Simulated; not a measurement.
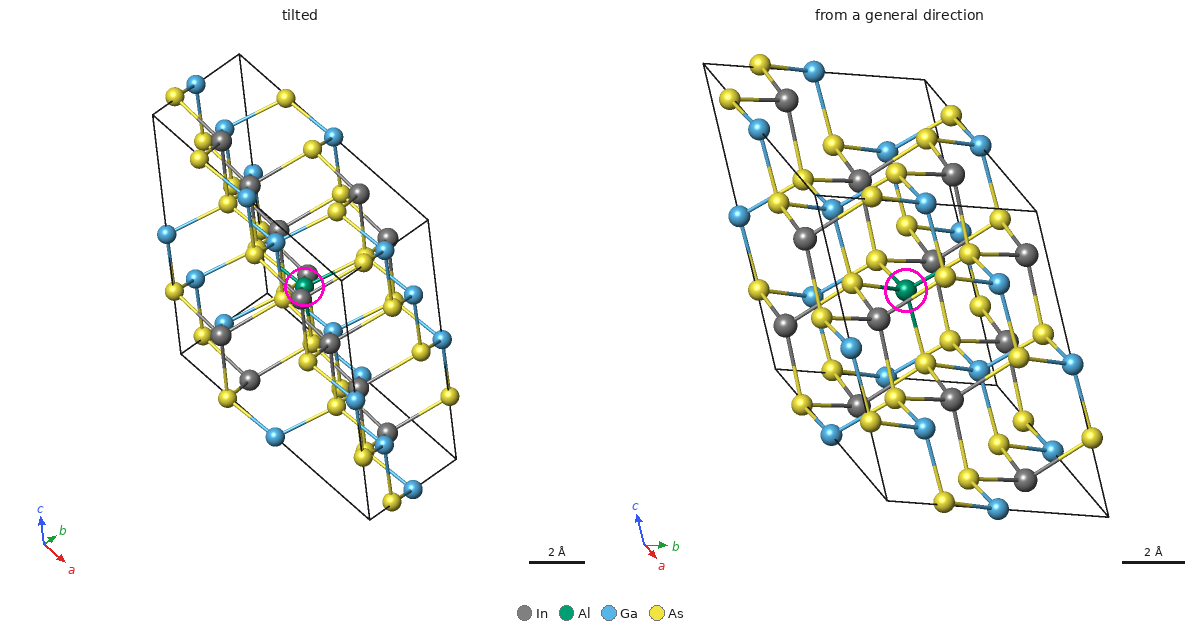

A ball-and-stick rendering, viewed slightly off an axis and from a general direction. The edges of the supercell are marked. The host is InGaAs$_{2}$, in a cell of 32 sites, and the cell is neutral. A ring marks the defect's site.

Which defect is modelled here, and what are its neighbours?

Answer. Aluminium on a gallium site (a substitutional impurity). It is bonded to four As in a tetrahedral arrangement at about 2.5 Å.

The atoms were relaxed in the host's cell with DFT PBE, scalar-relativistic, plane waves, PAW.

Cost: the PBE relaxation behind this (32 atoms in its input) took 2.9 min of wall time on 4 threads of Arm Neoverse V2, with a peak memory of 4.4 GiB. The machine was shared, and the program was a development build.
